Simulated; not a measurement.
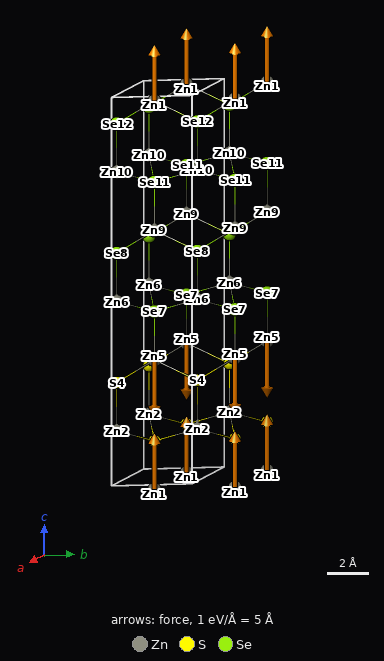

Starting geometry of crystalline Zn3Se2S (set up in P3m1) with the computed forces as orange arrows. A ball-and-stick model of the cell of the calculation, repeated 2 × 2 × 1 with one cell outlined, seen slightly off an axis.

Case: superlattice of 2 and 4 planes along [0 0 1].

These are results of DFT PBE, scalar-relativistic, plane waves, PAW, not measurements. (plane-wave cutoff 420 eV; k-point mesh 12 × 12 × 2; occupations gaussian; smearing width 0.02 eV; no spin polarisation; cell and atoms relaxed; force threshold 0.01 eV/Å; at most 45 steps)

**What follows when this structure is relaxed?**

It isn't relaxed: the largest force vector, on a Zn atom, is 0.59 eV/Å. The final displacements follow the starting forces only in part (cosine between the two patterns 0.82). The energy falls by 0.128 eV per cell of the calculation in 3 accepted moves (4 points after the start). The largest force component goes from 0.59 to 0.0044 eV/Å. Pressure: 0.24 GPa at the start and 0.00 GPa at the end. The SCF was repeated once at an unchanged geometry on a basis and grid sized afresh for the cell, which shifted the energy by 0.1 meV per cell of the calculation at most. A Zn atom moves most relative to the cell: 0.18 Å along +c. By element the largest moves are Zn 0.18 Å, Se 0.14 Å, S 0.10 Å. The drawn cell changes as follows: a = b 3.981 → 3.980 Å (0.0 %), c 19.584 → 19.606 Å (+0.1 %); the volume changes by +0.1 %. Some distances before and after: S–Zn 2.445 → 2.361 Å, Se–Zn 2.445 → 2.490 Å, S–Zn 2.440 → 2.407 Å, Se–Zn 2.440 → 2.461 Å. Bond angles that change, for instance: S–Zn–Se 109.6° → 107.3°, Zn–S–Zn 109.6° → 107.3°, Zn–S–Zn 109.3° → 111.5°. The space group stays P3m1 (No. 156). Cost: 3.2 min on 2 threads of Intel(R) Xeon(R) Platinum 8488C (Sapphire Rapids), on a shared host, peak memory 1.1 GiB.
